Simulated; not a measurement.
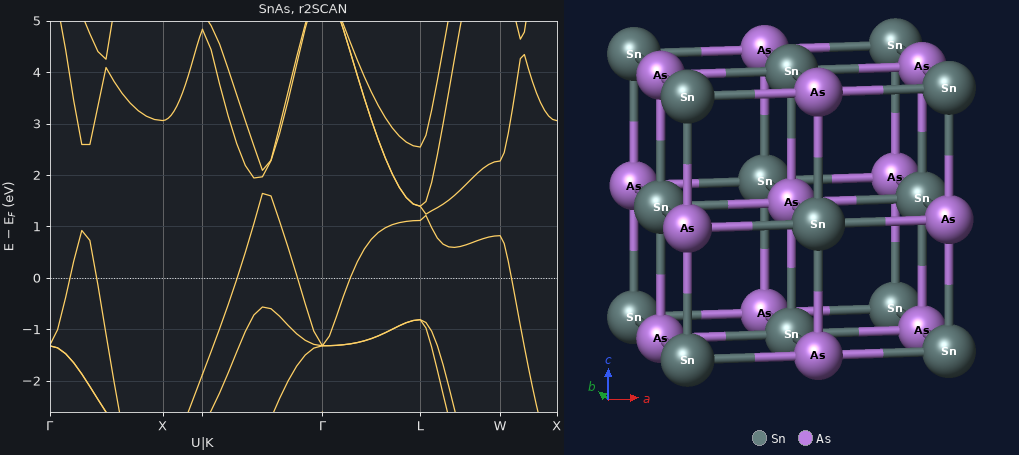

Band structure, beside the structure. Energies are counted from the Fermi level.

System: SnAs, space group Fm-3m, 2 atoms in the cell.

```yaml
crystal:
  lattice:
    - [0.00000, 2.87426, 2.87426]
    - [2.87426, 0.00000, 2.87426]
    - [2.87426, 2.87426, 0.00000]
  atoms:
    - { symbol: Sn, position: [0.00000, 0.00000, 0.00000] }
    - { symbol: As, position: [0.50000, 0.50000, 0.50000] }
```

Level of theory: DFT r2SCAN, scalar-relativistic, plane waves, PAW, no spin polarisation, 12×12×12 k mesh, Gaussian smearing of 0.1 eV.

Question: Metal, semiconductor or insulator?

Answer: A metal: 1 band crosses the Fermi level along this path.

Question: Which levels at L lie nearest to the Fermi level?

Answer: At L the nearest levels lie 0.81 eV below and 1.12 eV above the Fermi level.

Question: On which lines of the path do bands cross the Fermi level?

Answer: Bands cross the Fermi level on Γ–X, K–Γ, Γ–L and W–X, and not on X–U and L–W.

Run time: a run of the r2SCAN single point behind this (2 atoms in its input) needed 98 s of wall time on one thread of AMD EPYC (Zen 3), with a peak memory of 0.51 GiB. The host was shared, and the program was a development build.
